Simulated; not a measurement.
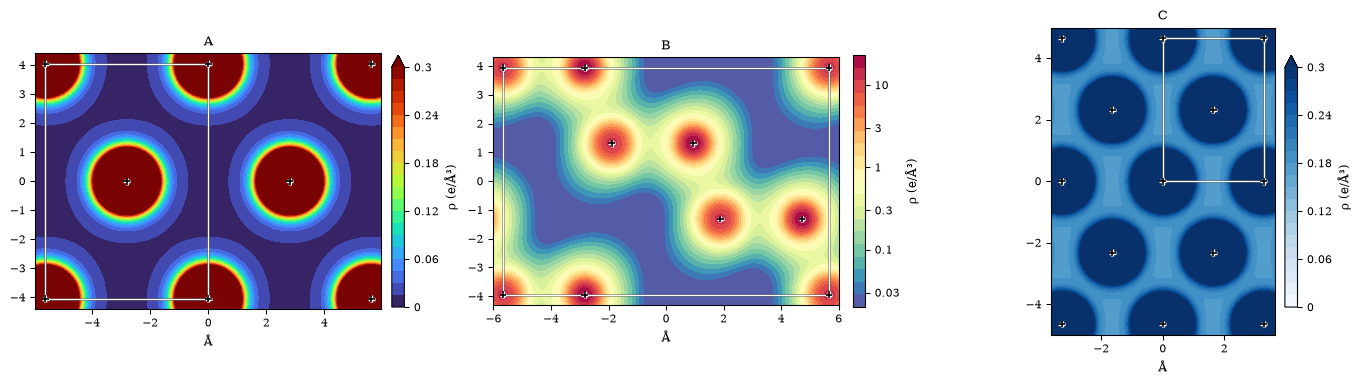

The valence charge density (pseudo) of 3 systems, each on a plane through atoms (crosses mark nuclei in the plane).

Theory: DFT, PBEsol, PAW with the program's default frozen-core files, scalar-relativistic.

System 1: Ti, the (110) plane of the conventional cell. Space group Im-3m; computed pressure about −7 GPa in this cell; computed without spin polarisation.

```cif
data_structure
_symmetry_space_group_name_H-M 'P 1'
_symmetry_Int_Tables_number 1
_cell_length_a 3.2820
_cell_length_b 3.2820
_cell_length_c 3.2820
_cell_angle_alpha 90.000
_cell_angle_beta 90.000
_cell_angle_gamma 90.000
_cell_volume 35.35
loop_
_atom_site_label
_atom_site_type_symbol
_atom_site_fract_x
_atom_site_fract_y
_atom_site_fract_z
_atom_site_occupancy
Ti1 Ti 0.00000 0.00000 0.00000 1
Ti2 Ti 0.50000 0.50000 0.50000 1
```

System 2: InSb, the (110) plane of the conventional cell. Space group R3m; changed on purpose from its base cell (equal xy, yz and zx shear strains of +1 %, PAW files).

```
In Sb
1.0
     0.00000   -3.22290    3.22290
    -3.22290    3.22290    0.00000
    -6.54298   -6.54298   -6.54298
In Sb
3 3
Cartesian
  -6.5106 -3.2877 -3.2877
  -3.2553 -3.2553 -0.0324
  0.0000 0.0000 0.0000
  -8.1464 -4.9234 -4.9235
  -4.8910 -4.8910 -1.6681
  -1.6357 -1.6357 -1.6357
```

System 3: Rb, the (110) plane of the conventional cell. Space group I4/mmm; changed on purpose from its base cell (equal xx and yy strain of +2 %, PAW files); computed without spin polarisation.

```
Rb
1.0
     5.72424    0.00000    0.00000
     0.00000    5.72424    0.00000
     0.00000    0.00000    5.61200
Rb
2
Direct
  0.00000 0.00000 0.00000
  0.50000 0.50000 0.50000
```

**Which map belongs to which system?**

Panel A is system 3, Rb: the plane holds Rb. Rb–Rb (4.93 Å): ρ at the midpoint is about 0.01 e/Å³. Panel B is system 2, InSb: the plane holds In and Sb. In–Sb (2.80 Å): the density is about 0.37 e/Å³ at the midpoint. Panel C is system 1, Ti: the plane holds Ti. Ti–Ti (2.84 Å): ρ at the midpoint is about 0.18 e/Å³.

Time and hardware: 3 timed runs behind this took 4.7 to 17 s of wall time each, on one thread of various Arm Neoverse and Intel Xeon processors. Launch command: `dft run input.yaml --threads 1 --pin off --max-ram 3072MiB --backend cpu --events-out ev --progress --plain --runs-dir out`. The hosts were shared, and the program was a development build.
